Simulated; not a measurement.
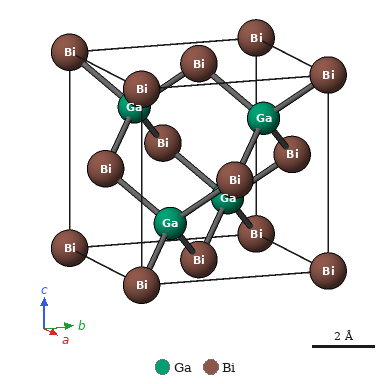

A ball-and-stick picture of a crystal structure, seen slightly off an axis. The conventional unit cell is drawn as a box. Cell: a = 6.45 Å, b = 6.45 Å, c = 6.45 Å, α = 90.00°, β = 90.00°, γ = 90.00°.

It goes back to a structure listed in the Materials Project. Earlier steps of the study may have refined or changed the cell and positions. It was the input of a calculation with the program.

Question: What is this?

Answer: Its composition is GaBi. The structure has F-43m (No. 216) symmetry and a face-centred cubic lattice. The structure is of the kind named zinc blende (sphalerite type). The cell has 8 atoms, namely 4 Ga, 4 Bi. Ga is linked to four Bi in a tetrahedral arrangement at about 2.8 Å. Bi bonds to four Ga in a tetrahedral arrangement at about 2.8 Å. The bonds build a three-dimensional framework.

Theory: DFT PBE, scalar-relativistic, plane waves, PAW. Numerical settings: plane waves up to 420 eV, k-points about 0.14 Å⁻¹ apart, Gaussian smearing of 0.1 eV, no spin polarisation.

Question: Metal or not?

Answer: A metal: bands cross the Fermi level.

Question: What does a Bader analysis give?

Answer: Ga +0.21 e; Bi -0.21 e.

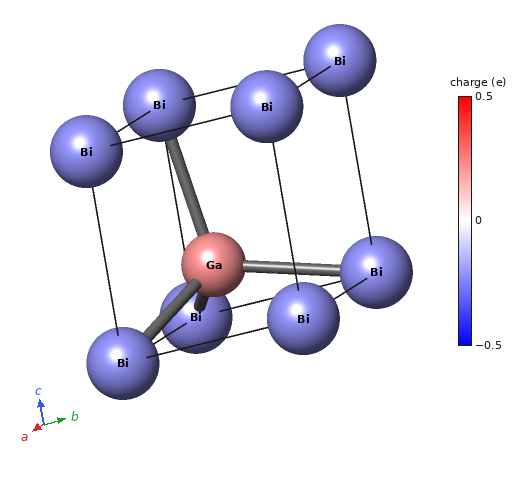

The atoms coloured by those charges. The run's cell of 2 atoms is drawn, so axes and origin can differ from the first picture.

Question: Is the structure in equilibrium?

Answer: Yes. All forces vanish to within 0.01 eV/Å. The pressure is 0.0 GPa, close to zero.

The PBE single point behind this (2 atoms in its input) took 56 s on one thread of Arm Neoverse V1. Launch command: `dft run input.yaml --threads 1 --pin off --max-ram 2560MiB --backend cpu --events-out ev --progress --plain --runs-dir out`. The host was shared, and the program was a development build.
